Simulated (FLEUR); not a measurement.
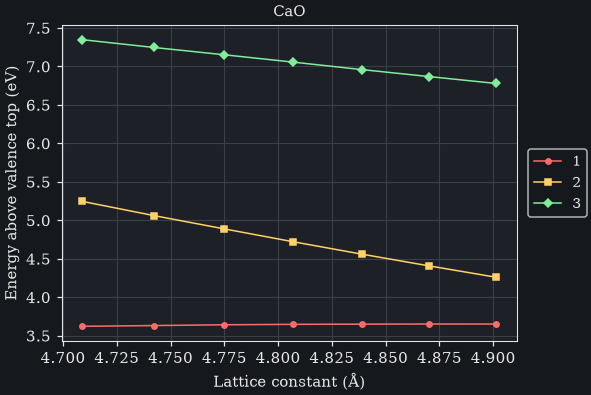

Lowest conduction level at each named k point, counted from the valence-band top at Γ. The curves are numbered.

System: rocksalt CaO, space group Fm-3m (No. 225), 2 atoms in the primitive cell. The cell is scaled uniformly. Computed with FLEUR MaX-R8.1 (later development tree): PBE, all-electron, no spin polarisation, no spin-orbit coupling, 10×10×10 k mesh.

Which curve belongs to which k point: L, X and Γ?

1 is X; 2 is Γ; 3 is L. X stays within 0.03 eV, Γ falls by 0.99 eV and L falls by 0.57 eV.

Which of these conduction levels is lowest, and does that change?

The lowest is the one at X, over the whole range, so among these points the gap stays indirect.

LDA, GGA and most meta-GGA functionals understate gaps. The cell is a database's computed one.

Wall time of the runs with 2 atoms in the input: PBE equation of state (6 runs), 22 to 24 s each; PBE single point, 41 s. They ran on one thread of Arm Neoverse V1. Each time covers all that its run computed. The hosts were shared with other jobs.
